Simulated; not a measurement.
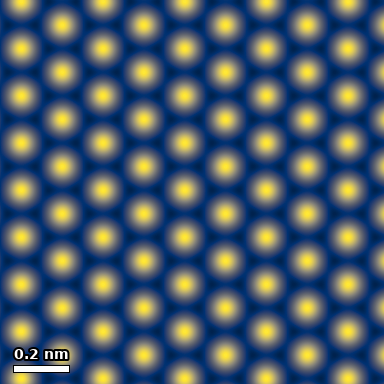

An image along [111] of one of the structures below (computed or model cells, partly hypothetical, each in its standard cell). Simulated as the projected potential of neutral atoms (B = 0.8 Å²) blurred by a 0.63 Å probe, the thin-sample limit of integrated differential phase contrast. The display is stretched by a gamma of 0.8; percentages refer to the linear signal.

A. CuO
Space group C2/c (No. 15). a = 4.683 Å, b = 3.421 Å, c = 5.129 Å, α = 90.00°, β = 99.57°, γ = 90.00°
```
atom  site  symmetry       x       y       z
  Cu    4c        -1  0.7500  0.7500  0.0000
   O    4e         2  0.5000  0.9179  0.2500
```

B. TiO2
Space group Pbcn (No. 60). a = 4.515 Å, b = 5.497 Å, c = 4.939 Å, α = 90.00°, β = 90.00°, γ = 90.00°
```csv
atom,site,symmetry,x,y,z
O,8d,1,0.2860,0.3760,0.4120
Ti,4c,.2.,0.0000,0.1710,0.2500
```

C. TiO2
Space group I4_1/amd:1 (No. 141). a = 3.804 Å, b = 3.804 Å, c = 9.614 Å, α = 90.00°, β = 90.00°, γ = 90.00°
```json
{"atom": "Ti", "site": "4a", "symmetry": "-4m2", "x": "0.0000", "y": "0.0000", "z": "0.0000"}
{"atom": "O", "site": "8e", "symmetry": "2mm.", "x": "0.0000", "y": "0.0000", "z": "0.2076"}
```

D. MgO
Space group Fm-3m (No. 225). a = 4.210 Å, b = 4.210 Å, c = 4.210 Å, α = 90.00°, β = 90.00°, γ = 90.00°
| atom | site | symmetry | x | y | z |
| --- | --- | --- | --- | --- | --- |
| Mg | 4a | m-3m | 0.0000 | 0.0000 | 0.0000 |
| O | 4b | m-3m | 0.5000 | 0.0000 | 0.0000 |

Q: Which structure was imaged?

D, MgO. Along [111] the projected cells are A 2.04 × 2.87 Å, 107°; B 3.85 × 4.06 Å, 115°; C 3.57 × 3.57 Å, 98°; D 1.72 × 1.72 Å, 120°. The image repeats as D does.

Structure D: the geometry given to an electronic-structure calculation, possibly off equilibrium.

Timing: 4 timed runs behind this (inputs of 2 to 12 atoms) needed 0.44 to 21 s of wall time each, on 2 to 4 threads of various AMD EPYC and Arm Neoverse processors. Launch command of the longest: `dft run input.yaml --threads 2 --pin off --max-ram 5120MiB --backend cpu --events-out ev --progress --plain --runs-dir out`. The hosts were shared with other jobs. The program was a development build.
